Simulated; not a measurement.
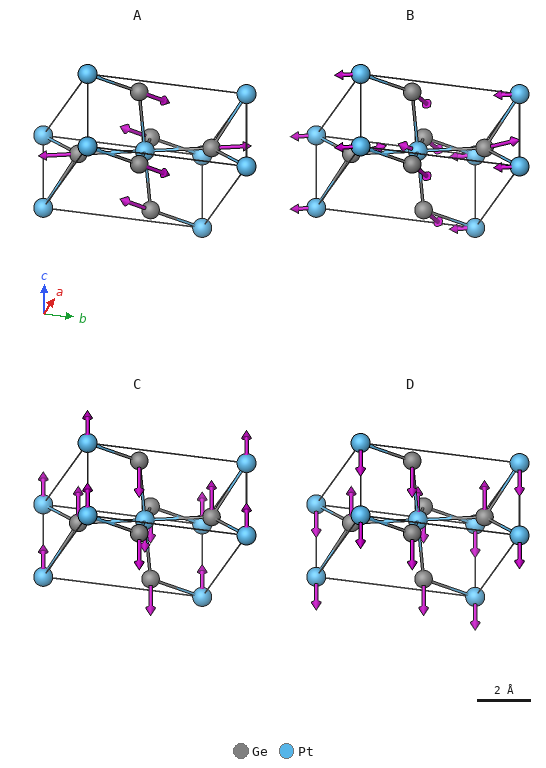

Four optical modes of a crystal of Ge$_{2}$Pt at the zone centre, in no order. Displacements are drawn as purple arrows; their common scale and sign are arbitrary. Style: ball-and-stick. Shown: the cell of the calculation, from a free direction.

The calculation used DFT PBE, scalar-relativistic, plane waves, PAW. Settings: plane-wave cutoff 420 eV; k-point mesh 6 × 6 × 12; occupations fermi dirac; smearing width 0.15 eV; no spin polarisation.

The frequencies depend somewhat on the k-mesh and the smearing.

Order them from the lowest to the highest frequency (imaginary ones first).

Answer. C (73 cm⁻¹), D (118 cm⁻¹), A (181 cm⁻¹), B (207 cm⁻¹). C, A_u: All motion is along c; atoms of one kind move against one another, with no net shift of any sublattice; the kinetic energy is shared as Ge 51 %, Pt 49 %. D, A_u: All motion is along c; atoms of one kind move against one another, with no net shift of any sublattice; the kinetic energy is shared as Pt 51 %, Ge 49 %. A, A_g: The Pt atoms stay at rest; atoms of one kind move against one another, with no net shift of their sublattice. B, B₂u: The kinetic energy is shared as Ge 70 %, Pt 30 %. The crystal is metallic in this run.

Time and hardware: the PBE phonon run behind this took 11 min of wall time on 2 threads of Intel Xeon at 2.5 GHz (Skylake/Cascade Lake), with a peak memory of 2.7 GiB. The command was `dft run input.yaml --threads 2 --pin off --max-ram 7168MiB --backend cpu --events-out ev --progress --plain --runs-dir out`. The host was shared, so the time is rough. The program was a development build.
